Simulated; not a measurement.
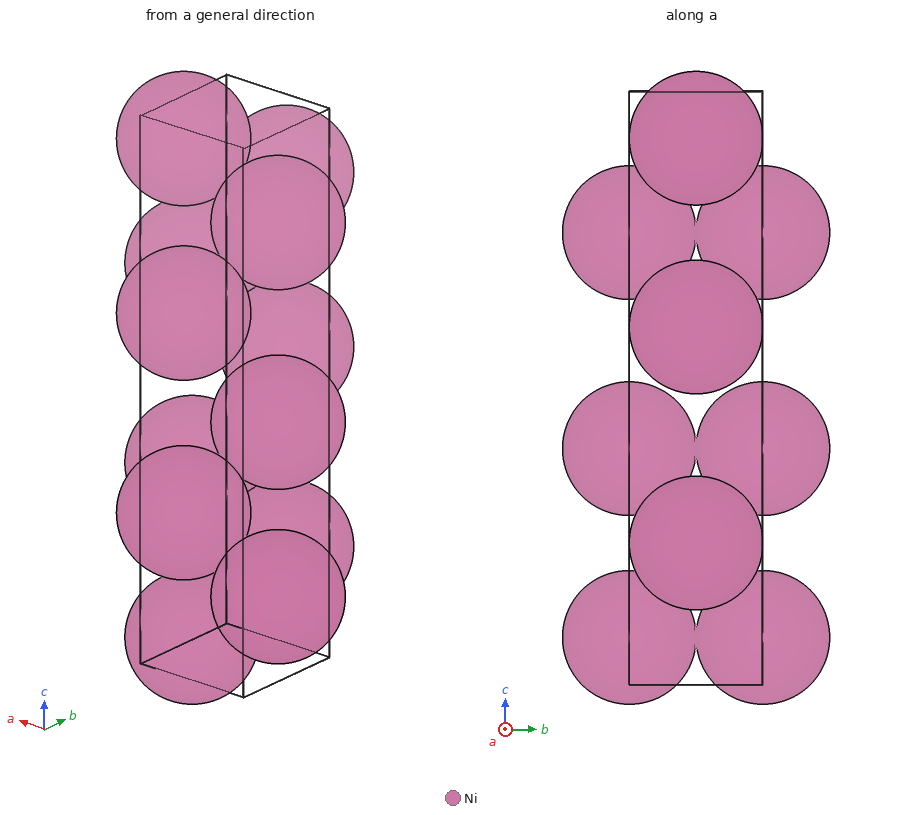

Shown here is a space-filling view of the crystal, taken from a general direction and along the a axis. The conventional unit cell is outlined; an atom on or near a face, edge or corner is repeated at each equivalent position.

What is the cell content?

6 (nickel), counting shared atoms by their share.

Which of the Bravais lattices applies?

Primitive tetragonal.

State the space group and its number.

P4/nmm (No. 129), with Ni on 2c, Ni on 2c and Ni on 2c.

Provenance: a structure as deposited in the Crystallography Open Database. The crystal was then opened or pressed together across a cut. An electronic-structure calculation with the program was run on it.

At this level of theory the run's own cell isn't at rest (stretched, at -6 GPa and forces up to 1.2 eV/Å), so its distances can differ from those at equilibrium, the more so the softer the solid.

The PBEsol single point behind this (6 atoms in its input) took 3.9 min on 2 threads of Arm Neoverse V1, with a peak memory of 2.1 GiB. The host was shared with other jobs. The program was a development build.
